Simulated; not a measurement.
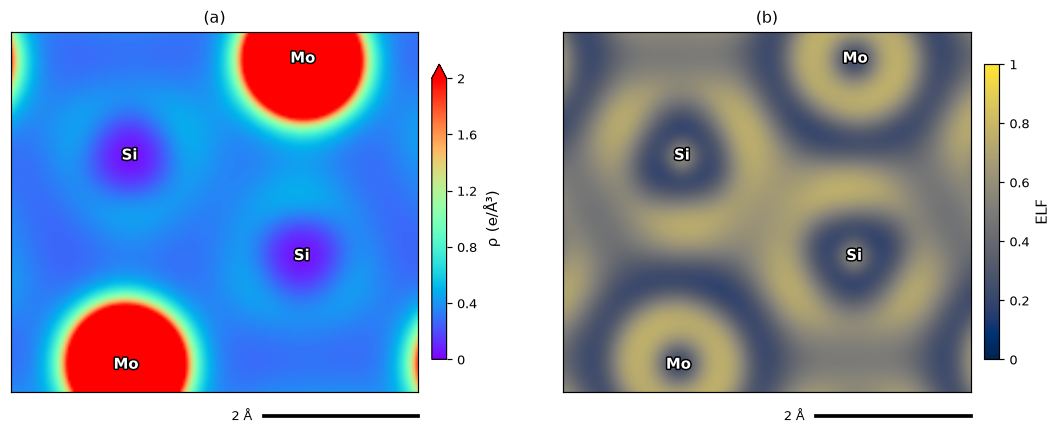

*Si2Mo. (a) valence charge density (pseudo); (b) electron localisation function on the (001) plane of the conventional cell.*

Space group P1; a structure from a database of computed crystals, not necessarily the ambient phase; changed on purpose from its base cell (atoms moved at random by about 0.05 A); not relaxed (largest force 1.4 eV/Å).

Computed with Kohn-Sham DFT of a periodic cell, PBEsol, built-in PAW.

**Describe what can be read from this map.**

The section cuts through Mo and Si sites.
Si–Mo (2.56 Å): the density is about 0.44 e/Å³ at the midpoint; the ELF peaks at about 0.75 in the valence shell of Si, 0.9 Å from its nucleus, and is about 0.40 at the midpoint.
Si–Si (2.59 Å): ρ is about 0.35 e/Å³ halfway; the ELF peaks at about 0.70 between the atoms.
Si–Mo (2.58 Å): ρ at the midpoint is about 0.43 e/Å³; the ELF peaks at about 0.75 in the valence shell of Si, 0.9 Å from its nucleus, and is about 0.40 at the midpoint.
Between the atoms the lowest density in this plane is 0.27 e/Å³.
The features right at Mo lie inside the PAW spheres, where the map follows smoothed inner orbitals and isn't to be read closely.

Timing: the PBEsol single point behind this (9 atoms in its input) needed 18 s of wall time on 4 threads of AMD EPYC 7R43 (Zen 3), with a peak memory of 0.71 GiB. The command was `dft run input.yaml --threads 4 --pin off --max-ram 11264MiB --backend cpu --events-out ev --progress --plain --runs-dir out`. The host was shared, and the program was a development build.
